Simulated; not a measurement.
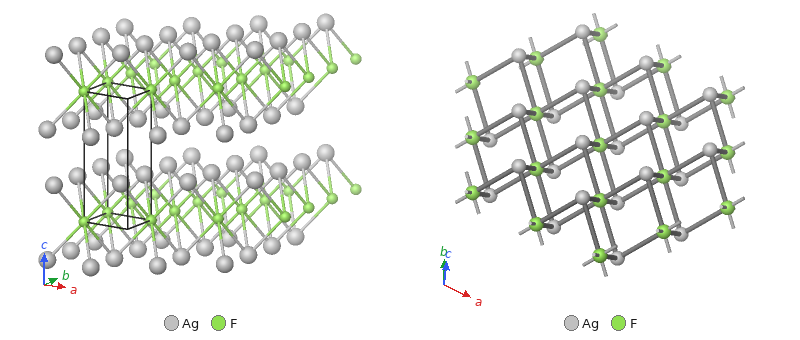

Left: the structure. Right: its underlying net. Nodes are coloured by element. One layer is drawn. Edges to nodes outside the piece are drawn as stubs.

System Ag2F (space group P-3m1, No. 164); source of the atomic positions: the geometry relaxed with DFT PBE+D3(BJ), scalar-relativistic, plane waves, PAW.

Bonds are taken as Ag–F below 2.8 Å; no other contact counts. Simplification: prune 0- and 1-connected atoms, fold 2-connected ones into links.

The result is a binodal (3,6)-connected, two-periodic (layers) net: Ag is a 3-connected node; F is a 6-connected node, in the ratio 2:1. It is the kgd net, known from the layers of CdI2 (1T type). The layers lie parallel to (001).

| node | links | point symbol | coordination sequence |
| --- | --- | --- | --- |
| Ag | 3 | 4³ | 3 12 9 24 15 |
| F | 6 | 4⁶·6⁶·8³ | 6 6 18 12 30 |

Timing: a run of the PBE+D3(BJ) cell relaxation behind this (3 atoms in its input) took 86 s on one thread (processor not recorded). The program was a development build.
